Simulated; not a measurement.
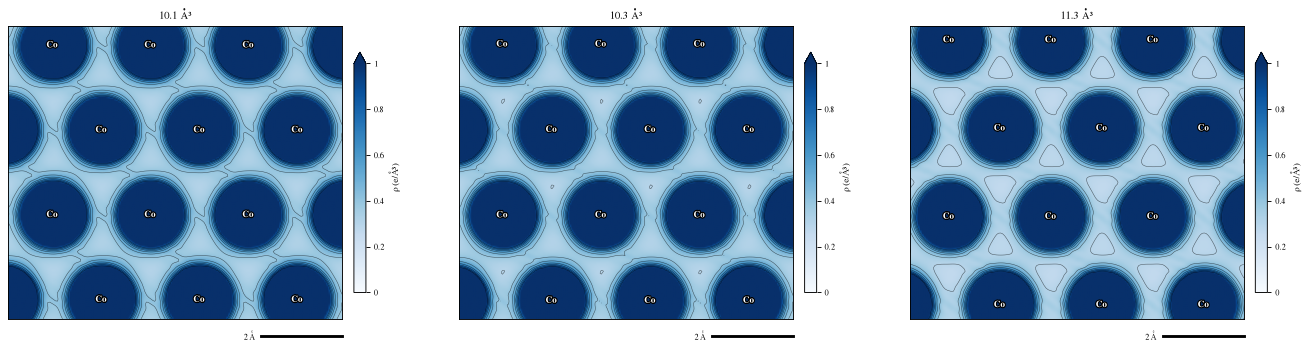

Co. The valence pseudo-density of cells scaled evenly to different volumes (given per atom above each panel), on the (001) plane of each (indices in the axes of the cell below), at one length scale and on one colour scale.

A structure from a database of computed crystals, not necessarily the ambient phase; spin-polarised.

The calculation used Kohn-Sham DFT of a periodic cell, PBEsol with D4, built-in PAW.

The density is the valence pseudo-density of a PAW calculation; it isn't the true density close to the nuclei.

The largest cell:

```yaml
crystal:
  lattice:
    - [2.51902, 0.00000, 0.00000]
    - [-1.25951, 2.18153, 0.00000]
    - [0.00000, 0.00000, 8.24687]
  atoms:
    - { symbol: Co, position: [0.66667, 0.33333, 0.75000] }
    - { symbol: Co, position: [0.00000, 0.00000, 0.50000] }
    - { symbol: Co, position: [0.33333, 0.66667, 0.25000] }
    - { symbol: Co, position: [0.00000, 0.00000, 0.00000] }
```

| volume (Å³/atom) | Co–Co contact in the plane (Å) | ρ at its midpoint (e/Å³) | pressure (GPa) | largest moment (μB) | 
| --- | --- | --- | --- | --- |
| 10.05 | 2.420 | 0.404 | 5.1 | 1.63 | 
| 10.26 | 2.437 | 0.392 | −0.2 | 1.66 | 
| 11.12 | 2.503 | ? | ? | ? | 
| 11.33 | 2.519 | 0.346 | −19.6 | 1.77 | 

Estimate the missing row, and compare with the calculation.

Answer. Over the known rows ln ρ falls by 1.55 per Å of Co–Co distance (a least-squares line), which gives 0.355 e/Å³ at 2.503 Å; the calculation gives 0.354 e/Å³. For the pressure, a straight line in volume between the neighbouring rows gives −15.8 GPa; the calculation gives −16.5, lower because pressure rises ever faster on compression. For the largest moment, a straight line in volume between the neighbouring rows gives 1.75 μB; the calculation gives 1.76.

Run times: 4 timed runs behind this (PBEsol+D4 single point; inputs of 4 atoms) took 9.7 to 12 s of wall time each, on 2 threads of AMD EPYC 7B13 (Zen 3). Launch command: `dft run input.yaml --threads 2 --pin off --max-ram 5120MiB --backend cpu --events-out ev --progress --plain --runs-dir out`. The hosts were shared, so the times are rough. The program was a development build.
